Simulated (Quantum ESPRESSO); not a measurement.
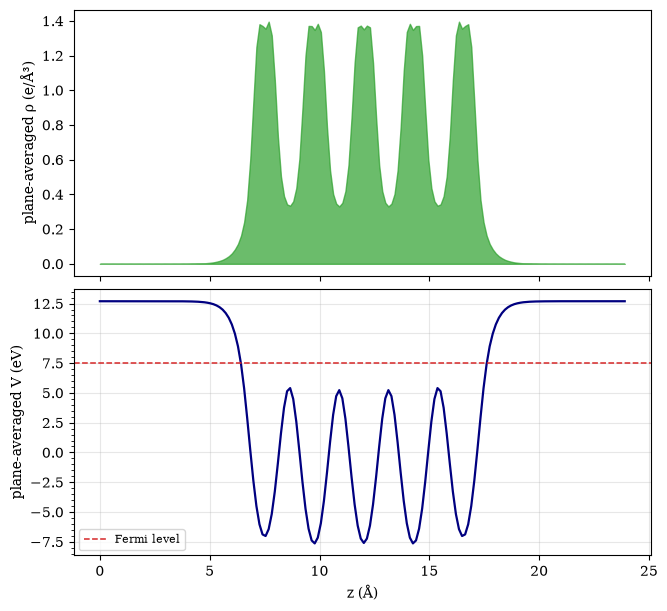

W (slab). Plane average of the electrostatic potential (local pseudopotential plus Hartree) felt by an electron and of the valence electron density across the slab.

Not relaxed (largest force 1.4 eV/Å).

Method: Kohn-Sham DFT of a periodic cell, LDA, GBRV 1.5 LDA (Quantum ESPRESSO).

In a pseudopotential calculation such maps are meaningful between the atoms, not at the nuclei.

> How far above the Fermi level of the calculation is the vacuum level?

5.2 eV.

> What are the slab's thickness and the vacuum gap?

The outermost nuclei are 9.0 Å apart, in 5 atomic planes; the rest of the cell's height, 15.0 Å, is vacuum.

Time and hardware: the Quantum ESPRESSO run behind this needed 4 min of wall time on 2 MPI ranks of Arm Neoverse V2. The host was shared with other jobs. The version of Quantum ESPRESSO was 7.5.
